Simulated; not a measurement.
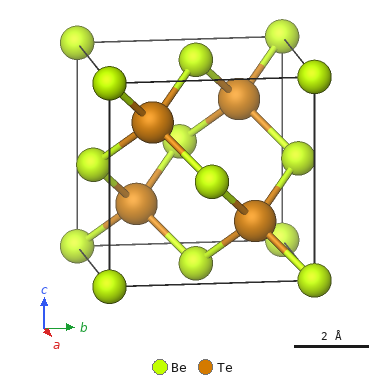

The crystal in a ball-and-stick representation, seen from a general direction. The parallelepiped is the conventional unit cell.

Treated as bonds: Be–Te up to 3.04 Å (cut-off distances).

> Count the atoms and give the formula.

BeTe. The cell holds 4 Be, 4 Te, counting shared atoms by their share.

> What are the crystal system and the lattice centring?

Face-centred cubic.

> Give the space group.

F-43m (No. 216), with Be on 4a and Te on 4c.

> What lies around Te?

Four Be in a tetrahedral arrangement at about 2.5 Å.

> How far does the bonding extend?

The bonds build a three-dimensional framework.

Origin of the cell: a structure listed in the Materials Project. Earlier steps of the study may have refined or changed the cell and positions. It went into a calculation with the program.

The LDA single point behind this (2 atoms in its input) needed 2.6 s of wall time on one thread (processor not recorded). The program was a development build.
